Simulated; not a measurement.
**Run report: TaN, single-point calculation (part 3 of 3)**

TaN (4 atoms in the cell); DFT PBE+U, scalar-relativistic, plane waves, PAW, Ueff = 6 eV on Ta atom 1 d; Ueff = 6 eV on Ta atom 3 d, spin-polarised; cutoff 420 eV, 7×7×7 k-mesh, Gaussian smearing of 0.05 eV, collinear spins. The structure derives from an entry of the Crystallography Open Database. It belongs to a series of runs on one base structure; here: ferromagnetic start, free, natural orbitals of the symmetric run filled by rank.

Geometry of the input (Å; fractional positions):
```
0.0000  2.1790  2.1790
2.1790  0.0000  2.1790
4.3580  4.3580  0.0000
Ta 0.5000  0.5000  0.2500
N  0.0000  0.0000  0.0000
Ta 0.5000  0.5000  0.7500
N  -0.0000  0.0000  0.5000
```

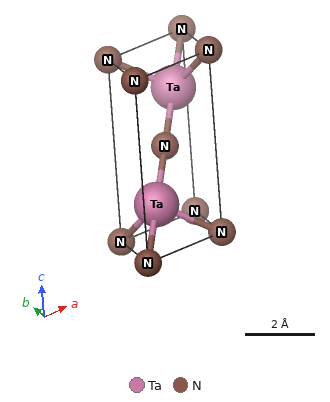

The structure (ball-and-stick view of the reduced cell, seen slightly off an axis).

What the program printed, continued
```
--- Per-component energies (eV) ---
  E_band       = -61.866981
  E_kinetic    = 1011.681311
  E_local      = -1132.977815  (includes V_loc(G=0)·N_el)
  E_nonlocal   = 120.887989
  E_hartree    = 385.558997
  E_xc         = -562.731694
  E_vxc        = -568.478351  (∫ρ·V_xc dr)
  E_hubbard    = 12.209639  (on-site DFT+U / exact-exchange correction)
  E_vhub       = 2.222027  (the Hubbard potential's part of the band-sum identity)
  E_paw        = -17049.614703  (= ΣΔE_a)
  E_vpaw       = -266.320607  (= ΣTr[D̂ρ^β])
  E_aug_tail   = 0.000492  (compensation charges beyond the density's cutoff)
  E_ewald      = -3407.039047
  E_smearing   = -0.000734  (= −TS)
  E_closure    = 0.000000  (closes the sum)
  Σ components = -20622.025566   (vs F -20622.025566, Δ=0.00e0)
--- Specified on-site occupations, and those of the state reported ---
  electrons in the specified blocks: 4.2000 specified, 7.3990 found
  site 0 (l=d) ↓: largest change of an orbital's occupation 0.7820; electrons 0.1000 specified, 1.8785 found; spectral distance 0.9277
  site 2 (l=d) ↓: largest change of an orbital's occupation 0.7820; electrons 0.1000 specified, 1.8785 found; spectral distance 0.9277
  site 2 (l=d) ↑: largest change of an orbital's occupation 0.4646; electrons 2.0000 specified, 1.8210 found; spectral distance 0.7876
  site 0 (l=d) ↑: largest change of an orbital's occupation 0.4646; electrons 2.0000 specified, 1.8210 found; spectral distance 0.7876
--- Forces (eV/Å), atoms counted from 1 ---
  atom   1  Ta     0.00000000     0.00000000     0.00000000
  atom   2  N     -0.00000000     0.00000000     0.00000000
  atom   3  Ta     0.00000000     0.00000000     0.00000000
  atom   4  N     -0.00000000     0.00000000     0.00000000
  max |Σ_I F_I| component: 1.03e-29 eV/Å
--- Stress (GPa, compression-positive) ---
       30.665757      -3.313702       3.313533
       -3.313700      30.667692       3.313796
        3.313532       3.313797      30.666448
  P = ⅓ Tr σ = 30.6666 GPa (306.666 kbar)
--- Band table (eV; the first three rows and the last of 344) ---
  k-point 0 ↑: bands = ["-47.1710", "-47.0682", "-14.0588", "-13.6280", "-13.6280", "-13.5388", "-13.5388", "-13.1127", "3.5409", "6.8090", "12.4117", "15.1870", "15.1871", "18.7926", "18.7926", "18.8484", "19.9241", "19.9245", "22.0329", "23.7098", "23.7098", "24.1361", "24.1365", "24.2748"]
  k-point 1 ↑: bands = ["-47.1676", "-47.0743", "-14.0152", "-13.6236", "-13.6236", "-13.5433", "-13.5433", "-13.1629", "3.6724", "6.5841", "12.7076", "15.2941", "15.2942", "18.2958", "18.3807", "18.3807", "20.1828", "20.1832", "22.2142", "23.8450", "23.8453", "24.1430", "24.1430", "24.6423"]
  k-point 2 ↑: bands = ["-47.1566", "-47.0907", "-13.8913", "-13.6114", "-13.6114", "-13.5558", "-13.5558", "-13.3016", "4.0504", "6.0229", "13.4822", "15.6108", "15.6108", "17.1192", "17.6004", "17.6005", "20.7038", "20.7042", "22.4747", "23.1218", "23.1221", "23.9912", "25.2223", "25.2223"]
  k-point 171 ↓: bands = ["-47.1188", "-47.1097", "-14.3140", "-14.1831", "-13.8271", "-13.7257", "-13.6168", "-13.5563", "5.5051", "6.6025", "12.6193", "15.2723", "15.5093", "15.8254", "15.8732", "17.3376", "18.7178", "22.2544", "24.6128", "25.1431", "25.5634", "26.8078", "27.0948", "27.8938"]
Occupation matrices written to [file]
--- Löwdin populations: 4 sites ---
  site symbol       q [e]    m [muB]
     0     Ta     12.1100    -0.0574
     1      N      5.8095    -0.0347
     2     Ta     12.1100    -0.0574
     3      N      5.8095    -0.0347
  spilling = 0.004474 (of n_electrons = 36.000000)
--- Occupation matrices: 2 shells (run DFT+U table (all-electron-ortho-atomic); ε = 4.17e-3) ---
  Ta0 d_5D: site group Oh (m-3m); on the run's cell D3d (-3m)
  Ta0 d_5D up     Tr n = 1.8210  λ = 0.244 0.283 0.283 0.505 0.505  [yz 0.33 (T2g 1.00) T2g(1.00)/A1g(1.00) | 2× z2 0.50 (Eg 1.00) Eg(1.00)/Eg(1.00) | 2× xz 0.33 (T2g 1.00) T2g(1.00)/Eg(1.00)]
  Ta0 d_5D dn     Tr n = 1.8785  λ = 0.253 0.253 0.285 0.285 0.802  [2× xz 0.33 (T2g 1.00) T2g(1.00)/Eg(1.00) | 2× x2-y2 0.50 (Eg 1.00) Eg(1.00)/Eg(1.00) | yz 0.33 (T2g 1.00) T2g(1.00)/A1g(1.00)]
  specified occupation → Ta0 d_5D up: matrix, ‖Δ‖_F = 0.7876, Tr Δ = +0.1790, displaced = 0.8397, d_λ = 0.7876; orbital distance = 0.0010
  specified occupation → Ta0 d_5D dn: matrix, ‖Δ‖_F = 0.9277, Tr Δ = -1.7785, displaced = 0.8893, d_λ = 0.9277; orbital distance = 0.0000
  Ta2 d_5D: site group Oh (m-3m); on the run's cell D3d (-3m)
  Ta2 d_5D up     Tr n = 1.8210  λ = 0.244 0.283 0.283 0.505 0.505  [yz 0.33 (T2g 1.00) T2g(1.00)/A1g(1.00) | 2× z2 0.50 (Eg 1.00) Eg(1.00)/Eg(1.00) | 2× xz 0.33 (T2g 1.00) T2g(1.00)/Eg(1.00)]
  Ta2 d_5D dn     Tr n = 1.8785  λ = 0.253 0.253 0.285 0.285 0.802  [2× xz 0.33 (T2g 1.00) T2g(1.00)/Eg(1.00) | 2× x2-y2 0.50 (Eg 1.00) Eg(1.00)/Eg(1.00) | yz 0.33 (T2g 1.00) T2g(1.00)/A1g(1.00)]
  specified occupation → Ta2 d_5D up: matrix, ‖Δ‖_F = 0.7876, Tr Δ = +0.1790, displaced = 0.8397, d_λ = 0.7876; orbital distance = 0.0010
  specified occupation → Ta2 d_5D dn: matrix, ‖Δ‖_F = 0.9277, Tr Δ = -1.7785, displaced = 0.8893, d_λ = 0.9277; orbital distance = 0.0000
  Tr n, λ and their labels are of the run-group-symmetrised matrices; stabiliser: 24 of 48 elements of G0×{1,Θ} (closed), max defect 9.6e-5 at τ = 8.8e-4
```

Key numbers

- outcome: converged
- space group (tolerance 0.01 Å): Fm-3m (225)
- electrons treated: 36
- free energy: −20622.0256 eV
- Fermi energy: 22.468 eV
- gap on the k-point mesh: none (metallic)
- net moment of the cell: −0.18 μB
- integrated absolute moment: 1.13 μB
- pressure: 30.67 GPa
- largest force (length of the vector): under 0.001 eV/Å
- hardware: 2 threads of Intel Xeon @ 2.50GHz (Skylake/Cascade Lake), 192 GiB of memory available, shared host
- wall time: 2.4 min (CPU time 4.3 min)
- peak memory: 0.69 GiB

The program warns: the typed occupations were not kept; the occupation matrices lower the symmetry. Spin–orbit coupling is left out, which matters for Ta. The cell is under a pressure of 31 GPa at this level, so it is not at its volume of zero pressure.
